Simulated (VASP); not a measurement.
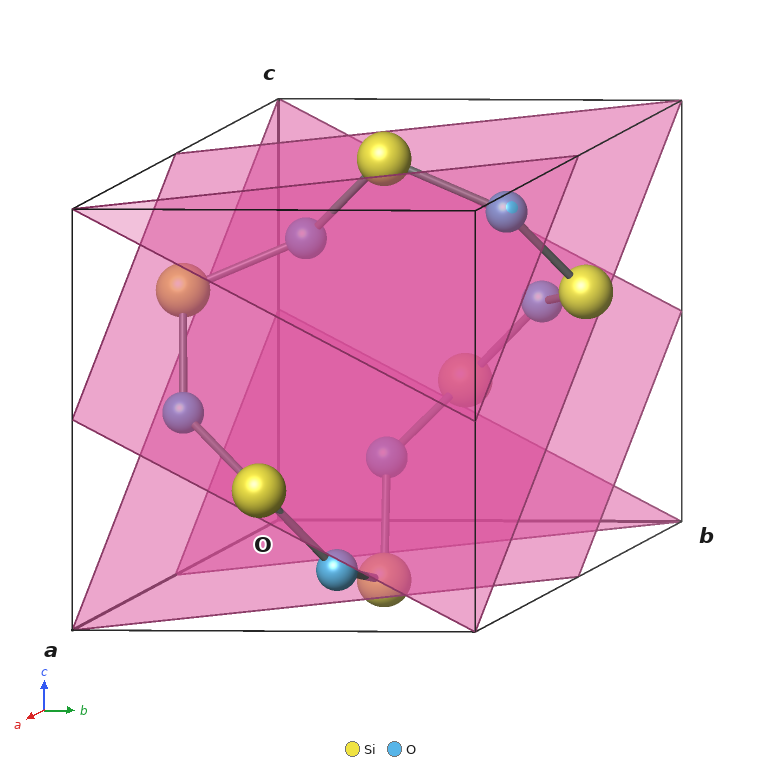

For SiO₂, coordinates from a relaxation with VASP Kohn-Sham DFT of a periodic cell, LDA, VASP PAW LDA potentials, recommended (VASP): every member of one family of equally spaced planes, hx + ky + lz = a whole number, that cuts the unit cell is shaded (one member passes through the origin O, touching the cell only at an edge or corner). Geometry calculated from the standardised cell; symmetry tolerance 0.002 Å.

a = 4.860 Å, b = 4.860 Å, c = 5.358 Å, α = 90.00°, β = 90.00°, γ = 120.00°.

> What are the Miller indices?

(2 1 2), in four indices (2 1 −3 2); the opposite sign names the same planes. The member next to the origin meets the axes a at 1/2, b at 1, c at 1/2.

> What is the spacing?

d = 1.368 Å.

> Which atoms of the cell lie in these planes (within 0.03 Å)?

No atom.

> The space group is P3_221 (No. 154). How many reflections hkl are equivalent to this one (itself included), and does it occur?

12 reflections are equivalent in the Laue class -3m. The space group allows the reflection.

The LDA cell relaxation behind this (9 atoms in its input) took 5.5 min of wall time on 4 MPI ranks of Intel Xeon Platinum 8259CL (Skylake/Cascade Lake). Command: `mpirun -np 4 vasp_std > vasp.out`. The host was shared with other jobs, which can slow a run.
